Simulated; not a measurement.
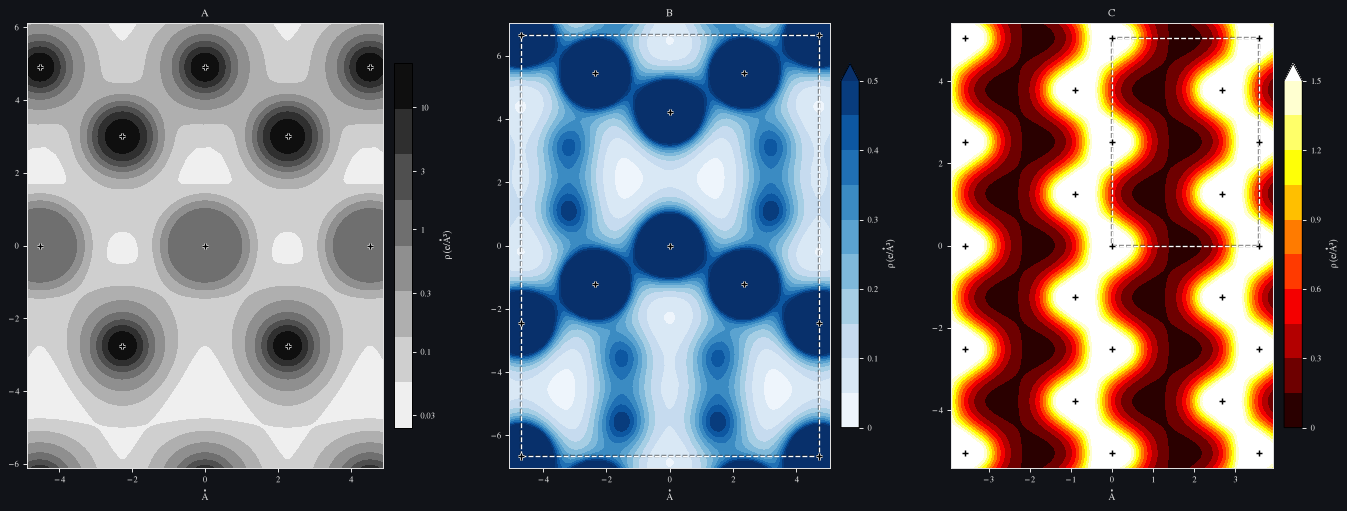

The valence charge density (pseudo) of 3 systems, each on a plane through atoms (crosses mark nuclei in the plane).

All numbers below come from an electronic-structure code, DFT PBE, scalar-relativistic, plane waves, PAW.

System 1: LaAgSb2, the (010) plane of the conventional cell. Space group P4/nmm; a generated structure, not necessarily the stable one; changed on purpose from its base cell (volume × 1.10, shape and atoms relaxed); computed pressure about −5 GPa in this cell.

```xyz
8
Lattice="3.2090 -3.2090 0.0000 3.2090 3.2090 0.0000 0.0000 0.0000 11.5035" Properties=species:S:1:pos:R:3 pbc="T T T"
La    1.6045   -1.6045    2.7531
La    1.6045    1.6045    8.7504
Ag    0.0000    0.0000    5.7518
Ag    3.2090    0.0000    5.7518
Sb    0.0000    0.0000    0.0000
Sb    3.2090    0.0000    0.0000
Sb    1.6045   -1.6045    7.6572
Sb    1.6045    1.6045    3.8463
```

System 2: C, the (011) plane of the conventional cell. Space group Fd-3m.

```
CELL_PARAMETERS angstrom
3.57147 0.00000 0.00000
0.00000 3.57147 0.00000
0.00000 0.00000 3.57147
ATOMIC_POSITIONS crystal
C 0.50000 0.00000 0.00000
C 0.00000 0.50000 0.00000
C 0.00000 0.00000 0.50000
C 0.50000 0.50000 0.50000
C 0.75000 0.25000 0.25000
C 0.25000 0.75000 0.25000
C 0.25000 0.25000 0.75000
C 0.75000 0.75000 0.75000
```

System 3: BaSb12Ru4, the (110) plane of the conventional cell. Space group Im-3; a structure from a database of computed crystals, not necessarily the ambient phase; computed without spin polarisation.

Which map belongs to which system?

Panel A is system 1, LaAgSb2: the plane holds La, Ag and Sb. Ag–Sb (2.96 Å): ρ at the midpoint is about 0.24 e/Å³. Panel B is system 3, BaSb12Ru4: the plane holds Sb and Ru. Sb–Ru (2.66 Å): the density is about 0.44 e/Å³ at the midpoint. Panel C is system 2, C: the plane holds C. C–C (1.55 Å): ρ is about 1.6 e/Å³ halfway.

Wall-clock times: PBE cell relaxation (2 atoms), 3.3 s on one thread; PBE fixed-volume relaxation (8 atoms), 57 s on 4 threads; PBE single point (17 atoms), 88 s on 8 threads. They ran on Arm Neoverse V1. Launch command of the longest: `dft run input.yaml --threads 8 --pin off --max-ram 22528MiB --backend cpu --events-out ev --progress --plain --runs-dir out`. The times give a sense of scale, and aren't a controlled comparison. The hosts were shared, so the times are rough. The program was a development build.
